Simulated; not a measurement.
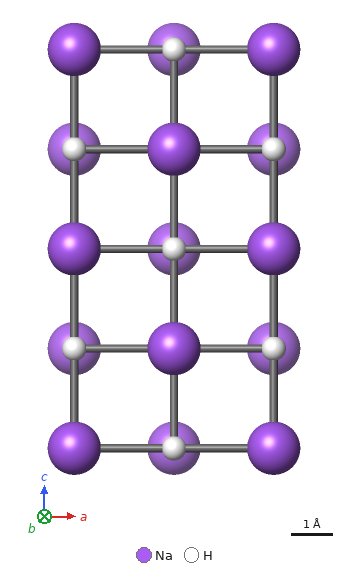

This is the input geometry for a relaxation of solid NaH (set up in Fm-3m). Style: ball-and-stick. Shown: the conventional cell (4 times the calculation's cell), repeated 1 × 1 × 2 with one cell outlined, along the b axis. Lengths and directions refer to the drawn axes.

All numbers below come from DFT PBEsol, scalar-relativistic, plane waves, PAW.

Input file:
```yaml
crystal:
  lattice:
    - [0.0, 2.44, 2.44]
    - [2.44, 0.0, 2.44]
    - [2.44, 2.44, 0.0]
  atoms:
    - { symbol: Na, position: [0.0, 0.0, 0.0] }
    - { symbol: H, position: [0.5, 0.5, 0.5] }
basis:
  ecutwfc: 420
kpoints:
  mp_grid: { grid: [8, 8, 8] }
hamiltonian:
  xc: pbesol
scf:
  occupations: { method: gaussian, width: 0.02 }
output:
  forces: true
  stress: true
  eigenvalues: true
  write_density: true
  write_potential: true
  elf: true
  volumetric_format: npy
relax:
  adjacent_minimum: "off"
  f_tol: 0.005
  max_steps: 80
  cell: { stress_tol: 0.05 }
```

Run as
```bash
dft run input.yaml --threads 1 --pin off --max-ram 1228MiB --backend cpu --events-out ev --progress --plain --runs-dir out
```

**Where does the relaxation end?**

The atoms keep their places relative to the cell (all moves are under 0.005 Å). Cell: a = b = c 4.880 → 4.791 Å (−1.8 %). Volume −5.3 %. Some distances before and after: Na1–H2 2.440 → 2.396 Å. The space group stays Fm-3m (No. 225). The energy falls by 3.0 meV per atom in 2 accepted moves (3 points after the start). All forces vanish by symmetry, so only the cell relaxes. Pressure: −1.19 GPa at the start and 0.01 GPa at the end. The SCF was repeated once at an unchanged geometry on a basis and grid sized afresh for the cell, which shifted the energy by 0.2 meV per atom at most. The run took 4.8 s on 1 thread of Arm Neoverse N1, on a shared host, peak memory 0.33 GiB.

After the run, drawn alike:

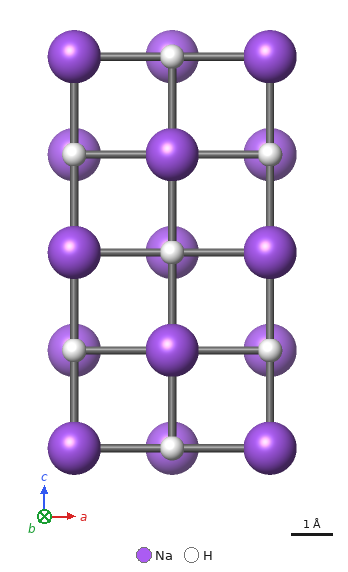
